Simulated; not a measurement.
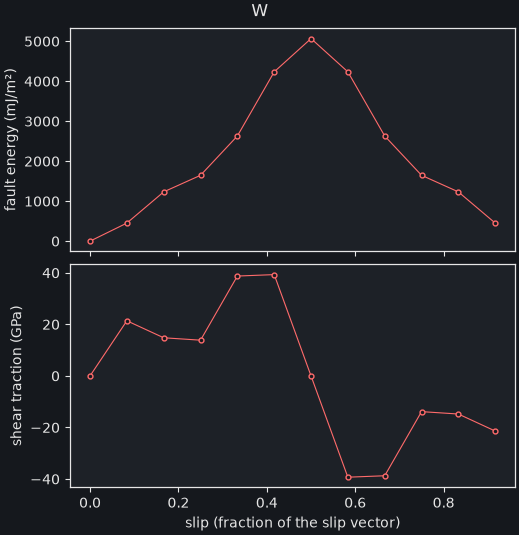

Plotted: fault energy and shear traction against slip for W, space group Im-3m (No. 229).

Structure:
```xyz
4
Lattice="-1.5973 1.5973 -1.5973 -1.5973 -1.5973 1.5973 0.0000 6.3892 6.3892" Properties=species:S:1:pos:R:3 pbc="T T T"
W     0.0000    5.5905    5.5905
W    -1.5973    0.7986    0.7986
W     0.0000    2.3960    2.3960
W    -1.5973    3.9932    3.9932
```

How it was computed, with an electronic-structure code: rigid slide of a crystal across a plane by tilting cell vector c, one fault a cell, unrelaxed, by plane-wave density functional theory with PAW datasets, free energies less that of the undisturbed cell; scalar-relativistic. Level: PBE, no spin polarisation.

```json
{"setting": "wave cutoff", "value": "420 eV"}
{"setting": "k mesh", "value": "18×18×5"}
{"setting": "occupations", "value": "Gaussian"}
{"setting": "smearing width", "value": "0.15 eV"}
{"setting": "k shift", "value": "(0, 0, 0) (mesh steps)"}
{"setting": "start", "value": "as given"}
{"setting": "height of the cut", "value": "0 (fraction of cell vector c)"}
{"setting": "slip vector", "value": "(1, -1) (multiples of cell vectors a and b)"}
```

The points at slip 0.5833, 0.6667, 0.75, 0.8333 and 0.9167 follow from computed ones by symmetry.

Question: How high is the barrier to slip, and is there a metastable fault?

Answer: The highest fault energy among the points, a lower bound to the barrier to rigid slip along this vector, is 5070 mJ/m² at slip 0.5; no local minimum, hence no metastable fault, shows among the points.

Question: Read off the course of the shear traction.

Answer: It goes from 0.00 GPa at slip 0.0000 to −21.39 GPa at 0.9167, not monotonically, with a high of 39.30 GPa at 0.4167 and a low of −39.30 GPa at 0.5833.

Note: atoms far too close at some points of the scan; reference crystal is not relaxed.

Cost: 7 of the runs behind this (PBE single point; inputs of 4 atoms) needed 17 to 31 s of wall time each (median 23 s), on 2 threads of Arm Neoverse V1. Launch command: `dft run input.yaml --threads 2 --pin off --max-ram 5120MiB --backend cpu --events-out ev --progress --plain --runs-dir out`. The hosts were shared with other jobs. The program was a development build.
